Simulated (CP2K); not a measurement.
## Energy of CsAu along an even scaling of the cell

System: CsAu (Pm-3m, 2 atoms in the cell).
Method: Kohn-Sham DFT of a periodic cell, PBEsol, GTH-PBE with UZH-TZVP basis, no spin polarisation (CP2K 2026.2).

The 6 runs differ only in the geometry, by an even scaling of the cell at fixed fractional positions. The structure derives from an entry of the Crystallography Open Database.

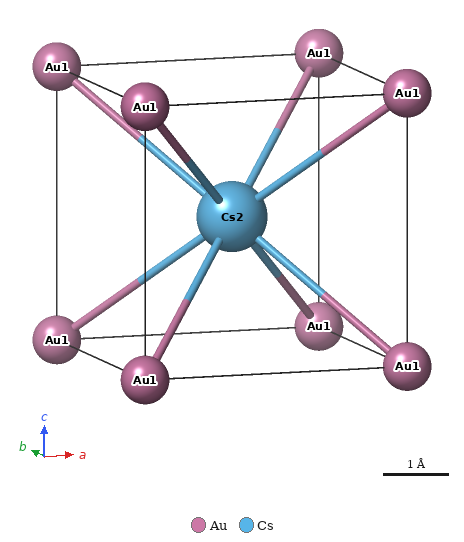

Figure 1. The structure of run 4 (ball-and-stick view of the cell of the calculation, seen slightly off an axis; atoms are numbered from 1 in the order of the input).

## Input of run 4
```
&GLOBAL
  PROJECT csau_eos
  RUN_TYPE ENERGY_FORCE
  PRINT_LEVEL LOW
&END GLOBAL
&FORCE_EVAL
  METHOD QS
  STRESS_TENSOR ANALYTICAL
  &DFT
    BASIS_SET_FILE_NAME BASIS_MOLOPT_UZH
    POTENTIAL_FILE_NAME POTENTIAL_UZH
    WFN_RESTART_FILE_NAME previous-RESTART.kp
    &MGRID
      CUTOFF 500
      REL_CUTOFF 60
      NGRIDS 4
    &END MGRID
    &QS
      METHOD GPW
      EPS_DEFAULT 1.0E-9
    &END QS
    &KPOINTS
      SCHEME MONKHORST-PACK 6 6 6
      GAMMA_CENTERED T
      SYMMETRY T
      SYMMETRY_BACKEND SPGLIB
    &END KPOINTS
    &SCF
      SCF_GUESS RESTART
      EPS_SCF 1.0E-6
      MAX_SCF 100
      ADDED_MOS 13
      CHOLESKY OFF
      EPS_EIGVAL 1.0E-7
      &DIAGONALIZATION ON
        ALGORITHM STANDARD
      &END DIAGONALIZATION
      &MIXING ON
        METHOD BROYDEN_MIXING
        ALPHA 0.4
        BETA 1.5
        NBUFFER 8
      &END MIXING
      &SMEAR ON
        METHOD FERMI_DIRAC
        ELECTRONIC_TEMPERATURE [K] 580.226
      &END SMEAR
    &END SCF
    &XC
      &XC_FUNCTIONAL
        &GGA_X_PBE_SOL
        &END GGA_X_PBE_SOL
        &GGA_C_PBE_SOL
        &END GGA_C_PBE_SOL
      &END XC_FUNCTIONAL
    &END XC
    &PRINT
      &KPOINTS ON
      &END KPOINTS
      &MULLIKEN ON
      &END MULLIKEN
      &MO ON
        ENERGIES T
        OCCUPATION_NUMBERS T
        &EACH
          QS_SCF 0
        &END EACH
        ADD_LAST NUMERIC
      &END MO
    &END PRINT
  &END DFT
  &SUBSYS
    &CELL
      ABC 4.2861994973 4.2861994973 4.2861994973
      ALPHA_BETA_GAMMA 90.0000000000 90.0000000000 90.0000000000
      PERIODIC XYZ
    &END CELL
    &COORD
      SCALED
      Au  0.0000000000 0.0000000000 0.0000000000
      Cs  0.5000000000 0.5000000000 0.5000000000
    &END COORD
    &KIND Au
      BASIS_SET TZVP-MOLOPT-PBE-GTH-q11
      POTENTIAL GTH-PBE-q11
    &END KIND
    &KIND Cs
      BASIS_SET TZVP-MOLOPT-PBE-GTH-q9
      POTENTIAL GTH-PBE-q9
    &END KIND
    &PRINT
      &ATOMIC_COORDINATES ON
      &END ATOMIC_COORDINATES
      &CELL ON
      &END CELL
      &SYMMETRY ON
      &END SYMMETRY
    &END PRINT
  &END SUBSYS
  &PRINT
    &FORCES ON
    &END FORCES
    &STRESS_TENSOR ON
    &END STRESS_TENSOR
  &END PRINT
&END FORCE_EVAL
```

Command:
```bash
OMP_NUM_THREADS=1 cp2k.psmp -i csau_eos.inp -o csau_eos.out
```

Run 2 differs from it as follows:
```diff
-      ABC 4.2861994973 4.2861994973 4.2861994973
+      ABC 4.2004524050 4.2004524050 4.2004524050
```

## Results, with one run withheld

| run | volume per atom (Å³) | free energy per atom, from the lowest run given (meV) | pressure (GPa) | gap on the mesh (eV) |
| --- | --- | --- | --- | --- |
| 1 | 36.284 | 1.70 | 0.51 | 0.66 |
| 2 | 37.056 | ? | ? | ? |
| 3 | 37.828 | 0.00 | −0.12 | 0.73 |
| 4 | 39.372 | 3.63 | −0.61 | 0.79 |
| 5 | 40.144 | 7.05 | −0.81 | 0.83 |
| 6 | 40.916 | 11.37 | −0.98 | 0.86 |

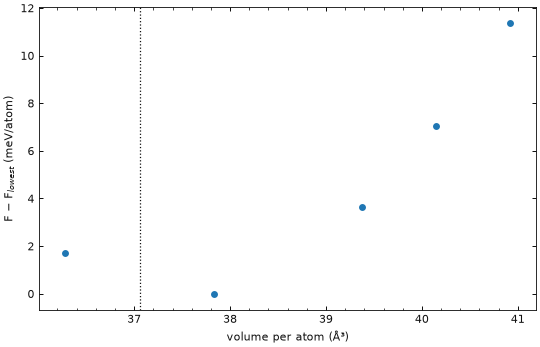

Figure 2. Free energy per atom of the runs given; the dotted line marks run 2.

Fit the runs given and predict run 2.

A cubic polynomial in V^(−2/3) (the Birch–Murnaghan form), fitted to the 5 runs given, misses them by under 0.01 meV per atom. With x = V^(−2/3) − 0.08718 Å⁻², it reads F = 1.8838 − 1910.8 x + 4.4591e+05 x² + 3.3182e+06 x³ (meV per atom). At run 2 it gives 0.10 meV per atom, and the run itself gives 0.09. The slope of the fit gives a pressure −dF/dV of 0.17 GPa there, and the run prints 0.17 GPa. The fit has its minimum at 37.490 Å³ per atom, where V d²F/dV² gives 14.1 GPa: the bulk modulus at this level, since symmetry fixes the shape and the positions. The gap on the mesh goes, without turning, from 0.66 eV in run 1 to 0.86 eV in run 6; run 2 has 0.69 eV. These are gaps of this functional on this mesh, which can miss the band edges; they aren't the measured gap.

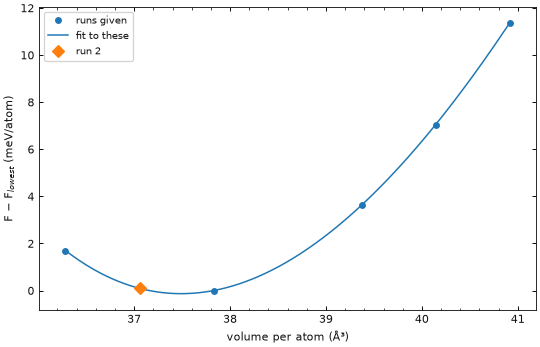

Figure 3. The fit and the withheld run.

## Some lines of the output (run 2)
```
[...]
 CELL| Volume [angstrom^3]:                                            74.111944
 CELL_REF| Volume [angstrom^3]:                                        74.111944
                        Smear method:                                FERMI_DIRAC
  Step     Update method      Time    Convergence         Total energy    Change
  Fermi energy:                                                 0.17610870340275
  Total energy:                                               -53.17505670971010
  Total energy (extrapolated to T->0):                        -53.17505647841656
 MO| E(Fermi):            0.176109 a.u.          4.792162 eV
 MO| Band gap:            0.147550 a.u.          4.015043 eV
 MO| Band gap:            0.137967 a.u.          3.754281 eV
 MO| Band gap:            0.141214 a.u.          3.842637 eV
 MO| Band gap:            0.217716 a.u.          5.924347 eV
 MO| Band gap:            0.207791 a.u.          5.654268 eV
 MO| Band gap:            0.216093 a.u.          5.880201 eV
```

Notes: Spin–orbit coupling is left out, which matters for Au.

Time and hardware: 6 timed runs behind this (PBEsol single point; inputs of 2 atoms) took 23 to 46 s of wall time each (median 28 s), on one thread of AMD EPYC 7R43 (Zen 3). The hosts were shared with other jobs.
